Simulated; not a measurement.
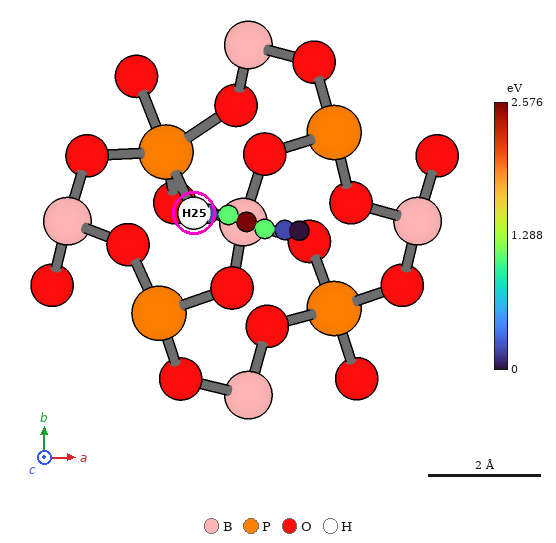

A nudged-elastic-band calculation for a defect cell of composition B$_{4}$P$_{4}$HO$_{16}$ (cell charge −1) (25 atoms in the cell). Images are numbered from 0 (start) to 6 (end). The start is drawn whole; smaller spheres mark the moving atoms (H) in the later images, joined by lines and coloured by the energy of the image relative to the start. Style: ball-and-stick. Shown: the atoms within 4.0 Å of the middle of the path, along the c axis. The moving atom is ringed, with any periodic copies. Bonds to atoms that aren't drawn are left out.

Method: DFT PBE, scalar-relativistic, plane waves, PAW. Run with plane-wave cutoff 420 eV; k-point mesh 2 × 2 × 2; Gaussian smearing 0.02 eV; 5 movable images; climbing image.

What moves, how far, and at what cost in energy?

Answer. The H atom travels furthest, 1.92 Å from end to end, roughly along +a, on a path that bends up to 0.26 Å away from the straight line. At the highest image its nearest neighbour (O) is 2.03 Å away, against 1.41 Å at the start, and the surrounding atoms stand up to 0.21 Å off the mean of their end positions. Breaking: H–P (1.41 → 3.18 Å). Forming: H–P (3.18 → 1.41 Å). The two ends have the same energy, and the highest point, image 3, lies 2.58 eV above the start. The band is converged.

Limits of the set-up: the periodic images lie only 6.3 Å apart, so the values are limited by the cell's size; the cell is charged, on a uniform background, and energies carry no finite-size correction.

Cost: 2 min on 4 threads of Intel(R) Xeon(R) CPU @ 2.60GHz (Ice Lake), on a shared host, peak memory 1.1 GiB.
